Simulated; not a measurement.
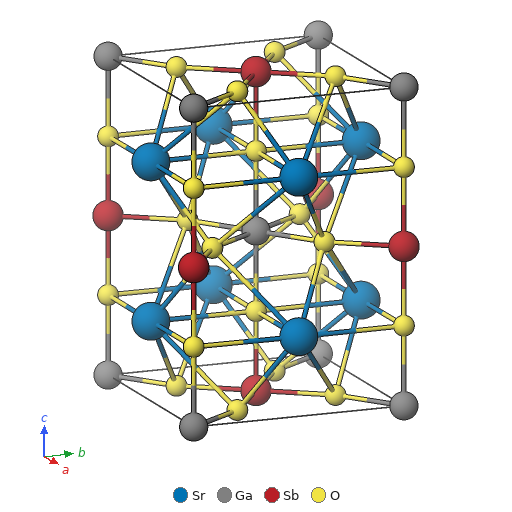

System: Sr₂GaSbO₆, space group I4/m (No. 87). The picture shows the conventional cell.

Input file:
```
crystal:
  lattice:
    - [-2.759301123, 2.759301123, 3.9987264766]
    - [2.759301123, -2.759301123, 3.9987264766]
    - [2.759301123, 2.759301123, -3.9987264766]
  atoms:
    - { symbol: Sr, position: [0.75, 0.25, 0.5] }
    - { symbol: Sr, position: [0.25, 0.75, 0.5] }
    - { symbol: Ga, position: [0.0, 0.0, 0.0] }
    - { symbol: Sb, position: [0.5, 0.5, 0.0] }
    - { symbol: O, position: [0.7933640553, 0.7082197018, 0.501583757] }
    - { symbol: O, position: [0.2917802982, 0.7933640553, 0.0851443535] }
    - { symbol: O, position: [0.7082197018, 0.2066359447, 0.9148556465] }
    - { symbol: O, position: [0.2066359447, 0.2917802982, 0.498416243] }
    - { symbol: O, position: [0.7488110441, 0.7488110441, 0.0] }
    - { symbol: O, position: [0.2511889559, 0.2511889559, 0.0] }
kpoints:
  mp_grid: { grid: [6, 6, 6] }
hamiltonian:
  xc: pbesol
scf:
  occupations: { method: fixed }
phonons:
  method: dfpt
  dielectric: true
  qpoints: [[0, 0, 0]]
  rigid_motions: translations
```

Run as:
```bash
dft run input.yaml --threads 4 --pin off --max-ram 7372MiB --backend cpu --events-out ev --progress --plain --runs-dir out
```

How it was computed, with an electronic-structure code: perturbation theory at the zone centre of a relaxed insulator, optical modes (intensities summed over a level), dielectric tensors and Born charges, a negative frequency is imaginary, spin-unpolarised plane waves. Level: PBEsol.

| setting | value |
| --- | --- |
| periodic directions | 3 |
| potentials | PAW |
| wave cutoff | 420 eV |
| k mesh | 6×6×6 |

Describe the result: the infrared spectrum of the zone-centre phonons.

Two modes are imaginary, the softest at 20.7i cm⁻¹, so the structure is dynamically unstable. The strongest infrared line is at 632.8 cm⁻¹, followed by 231.5 (61 % of it), 226.8 (58 % of it) and 617.1 (49 % of it).

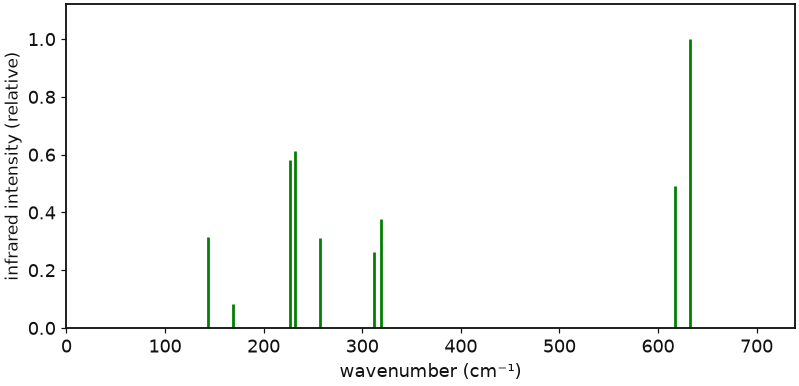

The spectrum is scaled to its strongest line. These are zero-field (TO) frequencies; inactive modes don't show. Modes with imaginary frequency are left out of the spectrum.

Timing: the PBEsol phonon run behind this took 8.2 min on 4 threads of Arm Neoverse V1, with a peak memory of 2.9 GiB. The host was shared, and the program was a development build.
